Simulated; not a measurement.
System: Ga$_{2}$AsP.

```xyz
12
Lattice="3.8500 0.0000 0.0000 -1.9250 3.3342 0.0000 0.0000 0.0000 18.8588" Properties=species:S:1:pos:R:3 pbc="T T T"
As    1.9250    1.1114    3.9302
As    0.0000    2.2228   10.2164
As    0.0000    0.0000   16.5028
Ga    0.0000    2.2228    3.0962
Ga    0.0000    0.0000    9.3824
Ga    1.9250    1.1114   15.6686
Ga    0.0000    0.0000    0.0460
Ga    1.9250    1.1114    6.3324
Ga    0.0000    2.2228   12.6186
P     0.0000    2.2228    0.7855
P     0.0000    0.0000    7.0717
P     1.9250    1.1114   13.3579
```

Space group R3m; a cell that goes back to a database of computed crystals (as listed there, or changed since), not necessarily the ambient phase; computed pressure about 5 GPa in this cell.

Computed with Kohn-Sham DFT of a periodic cell, PBEsol, built-in PAW.

Predict the valence pseudo-density and electron localisation function between the atoms.

Answer. Ga–P (2.31 Å): the density is about 0.59 e/Å³ at the midpoint; the ELF peaks at about 0.90 in the valence shell of P, 0.8 Å from its nucleus, and is about 0.75 at the midpoint.
Ga–As (2.40 Å): ρ at the midpoint is about 0.53 e/Å³; the ELF peaks at about 0.80 between the atoms (localised, covalent bonding).

Does the calculation make it a metal, or give it a gap?

Answer. It is gapped, with a Kohn–Sham gap of 1.2 eV at the computed k-points (the band edges may lie off the mesh, which would make the gap smaller).

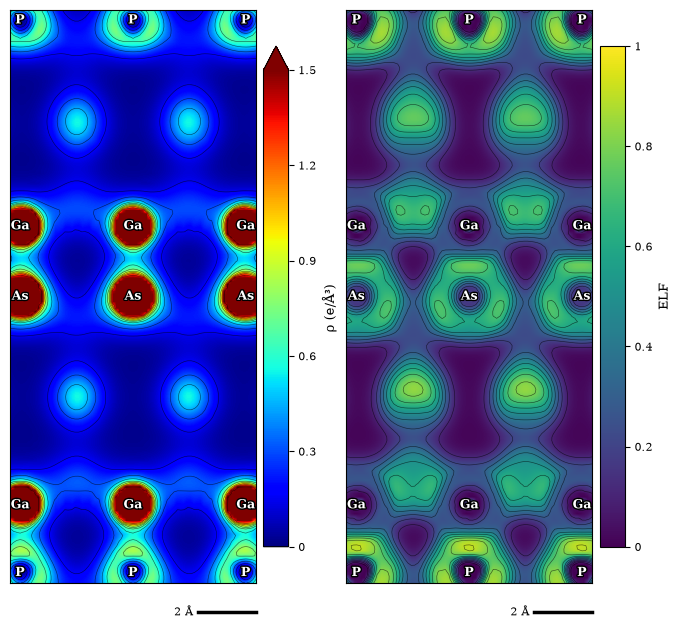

Computed valence pseudo-density and electron localisation function on the (100) plane of the conventional cell, in this order. 

In a PAW calculation such maps are meaningful between the atoms, not at the nuclei.

A run of the PBEsol single point behind this (4 atoms in its input) needed 14 s of wall time on one thread of Intel Xeon at 2.3 GHz, with a peak memory of 0.46 GiB. Launch command: `dft run input.yaml --threads 1 --pin off --max-ram 3584MiB --backend cpu --events-out ev --progress --plain --runs-dir out`. The host was shared, so the time is rough. The program was a development build.
